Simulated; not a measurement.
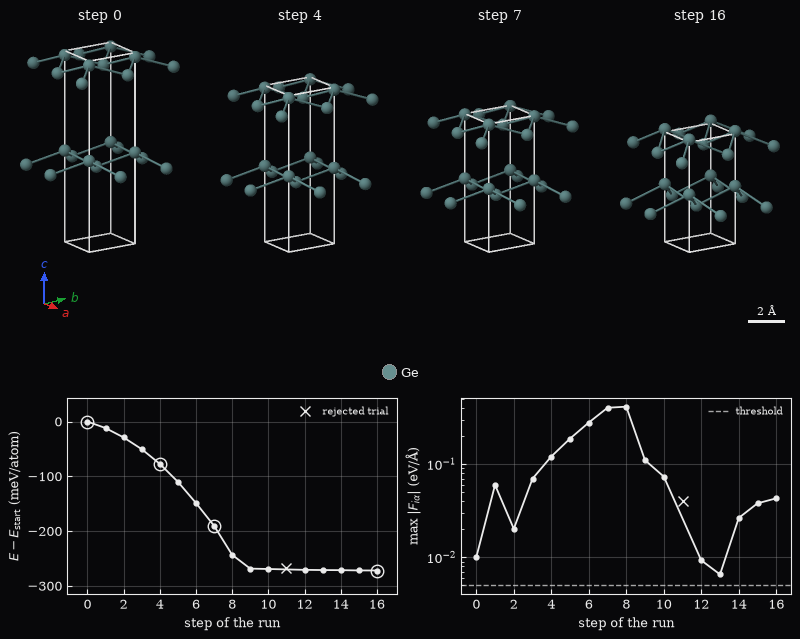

Frames of a relaxation of a crystal of Ge (set up in P6_3mc), marked on the history of the run. The picture is a ball-and-stick view of the cell of the calculation, seen slightly off an axis.

The calculation used DFT PBE+D3(BJ), scalar-relativistic, plane waves, PAW.

Input file:
```yaml
crystal:
  lattice:
    - [4.0504045371, 0.0, 0.0]
    - [-2.0252022686, 3.5077532247, 0.0]
    - [0.0, 0.0, 10.993359]
  atoms:
    - { symbol: Ge, position: [0.0, 0.0, 0.977452] }
    - { symbol: Ge, position: [0.0, 0.0, 0.477452] }
    - { symbol: Ge, position: [0.33333333, 0.66666667, 0.914848] }
    - { symbol: Ge, position: [0.66666667, 0.33333333, 0.414848] }
basis:
  ecutwfc: 420
kpoints:
  mp_grid: { grid: [12, 12, 4] }
hamiltonian:
  xc: pbe
  dispersion: d3bj
scf:
  occupations: { method: gaussian, width: 0.1 }
output:
  forces: true
  stress: true
  eigenvalues: true
relax:
  adjacent_minimum: "off"
  f_tol: 0.005
  max_steps: 80
  cell: { stress_tol: 0.05 }
```

Launched with:
```bash
dft run input.yaml --threads 1 --pin off --max-ram 2560MiB --backend cpu --events-out ev --progress --plain --runs-dir out
```

> Describe the path.

The run was cut off at its time limit before it had confirmed the relaxation, so the last structure need not be the relaxed one. The energy falls by 272 meV per atom in 15 accepted moves (16 points after the start). Largest force component: 0.01 eV/Å at the start, 0.043 eV/Å at the end. Pressure: −1.05 GPa at the start and −0.22 GPa at the end. The line search rejected the trial step at point 11 of the run, counted from 0. The largest moves relative to the cell, 0.30 Å, are those of Ge1, Ge2, Ge3 and Ge4. Ge1 goes along +c. Cell: a = b 4.050 → 4.056 Å (+0.1 %), c 10.993 → 6.324 Å (−42.5 %). Volume −42.3 %. Among the contacts that change: Ge1–Ge3 2.438 → 2.545 Å. Bond angles that change, for instance: Ge3–Ge1–Ge3 112.4° → 105.7°. The space group stays P6_3mc (No. 186). The run took 7.6 min on 1 thread of AMD EPYC 7R43 64-Core Processor (Zen 3) (shared host), peak memory 0.56 GiB. From step 0 to 4: Ge atoms move most (0.07 Å), volume −20.1 %, energy −77.1 meV per atom. From step 4 to 7: Ge atoms move most (0.07 Å), volume −17.7 %, energy −113 meV per atom. From step 7 to 16: Ge atoms move most (0.19 Å), volume −12.2 %, energy −81.6 meV per atom.

```json
{"step": "0", "E − E(0), meV/atom": "0.00", "largest force component, eV/Å": "0.0100", "pressure, GPa": "-1.05", "volume, Å³/atom": "39.048", "note": ""}
{"step": "1", "E − E(0), meV/atom": "-11.82", "largest force component, eV/Å": "0.0597", "pressure, GPa": "-0.48", "volume, Å³/atom": "36.978", "note": ""}
{"step": "2", "E − E(0), meV/atom": "-28.94", "largest force component, eV/Å": "0.0202", "pressure, GPa": "-0.34", "volume, Å³/atom": "34.969", "note": ""}
{"step": "3", "E − E(0), meV/atom": "-50.32", "largest force component, eV/Å": "0.0698", "pressure, GPa": "-0.38", "volume, Å³/atom": "33.067", "note": ""}
{"step": "4", "E − E(0), meV/atom": "-77.13", "largest force component, eV/Å": "0.1205", "pressure, GPa": "-0.50", "volume, Å³/atom": "31.203", "note": ""}
{"step": "5", "E − E(0), meV/atom": "-109.91", "largest force component, eV/Å": "0.1876", "pressure, GPa": "-0.60", "volume, Å³/atom": "29.349", "note": ""}
{"step": "6", "E − E(0), meV/atom": "-148.58", "largest force component, eV/Å": "0.2788", "pressure, GPa": "-0.60", "volume, Å³/atom": "27.501", "note": ""}
{"step": "7", "E − E(0), meV/atom": "-190.23", "largest force component, eV/Å": "0.4019", "pressure, GPa": "-0.26", "volume, Å³/atom": "25.670", "note": ""}
{"step": "8", "E − E(0), meV/atom": "-243.20", "largest force component, eV/Å": "0.4126", "pressure, GPa": "0.18", "volume, Å³/atom": "24.055", "note": ""}
{"step": "9", "E − E(0), meV/atom": "-268.38", "largest force component, eV/Å": "0.1100", "pressure, GPa": "0.21", "volume, Å³/atom": "22.750", "note": ""}
{"step": "10", "E − E(0), meV/atom": "-269.05", "largest force component, eV/Å": "0.0735", "pressure, GPa": "-0.16", "volume, Å³/atom": "23.278", "note": ""}
{"step": "11", "E − E(0), meV/atom": "-267.64", "largest force component, eV/Å": "0.0406", "pressure, GPa": "-1.19", "volume, Å³/atom": "23.676", "note": "rejected"}
{"step": "12", "E − E(0), meV/atom": "-270.63", "largest force component, eV/Å": "0.0093", "pressure, GPa": "0.04", "volume, Å³/atom": "23.025", "note": ""}
{"step": "13", "E − E(0), meV/atom": "-270.99", "largest force component, eV/Å": "0.0066", "pressure, GPa": "-0.06", "volume, Å³/atom": "22.950", "note": ""}
{"step": "14", "E − E(0), meV/atom": "-271.18", "largest force component, eV/Å": "0.0265", "pressure, GPa": "-0.10", "volume, Å³/atom": "22.769", "note": ""}
{"step": "15", "E − E(0), meV/atom": "-271.67", "largest force component, eV/Å": "0.0379", "pressure, GPa": "-0.20", "volume, Å³/atom": "22.574", "note": ""}
{"step": "16", "E − E(0), meV/atom": "-271.81", "largest force component, eV/Å": "0.0429", "pressure, GPa": "-0.22", "volume, Å³/atom": "22.528", "note": ""}
```
